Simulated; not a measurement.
```xyz
6
Lattice="2.1072 3.6498 0.0000 2.1072 -3.6498 0.0000 0.0000 0.0000 -10.2342" Properties=species:S:1:pos:R:3 pbc="T T T"
Mn    0.0000    0.0000   -0.0061
Mn    2.1072   -1.2166   -6.8289
Mn    2.1072    1.2166   -3.4175
Se    0.0000    0.0000   -7.6695
Se    2.1072   -1.2166   -4.2582
Se    2.1072    1.2166   -0.8468
```

Space group R3m; changed on purpose from its base cell (band edges of the strained film's bulk); spin-polarised.

Method: DFT PBE, scalar-relativistic, plane waves, PAW.

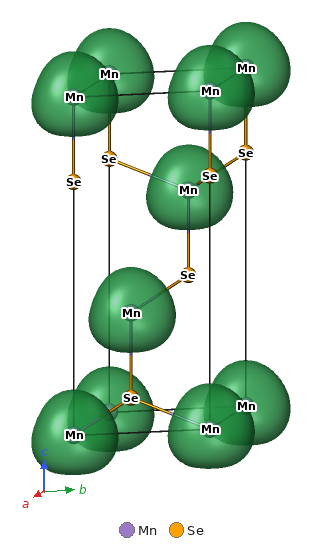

MnSe. Isosurface of the spin density at +0.05 e/Å³ (green), seen slightly off an axis. Sticks mark near contacts.

In a PAW calculation such maps are meaningful between the atoms, not at the nuclei.

Q: Which atoms carry the moments, and with what signs?

A: The spin density sits on Mn: +4.3 μB (×3) in one cell of 6 atoms, with smaller moments on other sites: Se (up to +0.10 μB): parallel moments, as they must be, since the calculation's own cell holds one magnetic site. The cell of the calculation (2 atoms) carries 5.0 μB of net spin moment.

Timing: the PBE single point behind this (2 atoms in its input) took 47 s of wall time on 2 threads of Arm Neoverse V1, with a peak memory of 0.73 GiB. Command: `dft run input.yaml --threads 2 --pin off --max-ram 5120MiB --backend cpu --events-out ev --progress --plain --runs-dir out`. The host was shared, and the program was a development build.
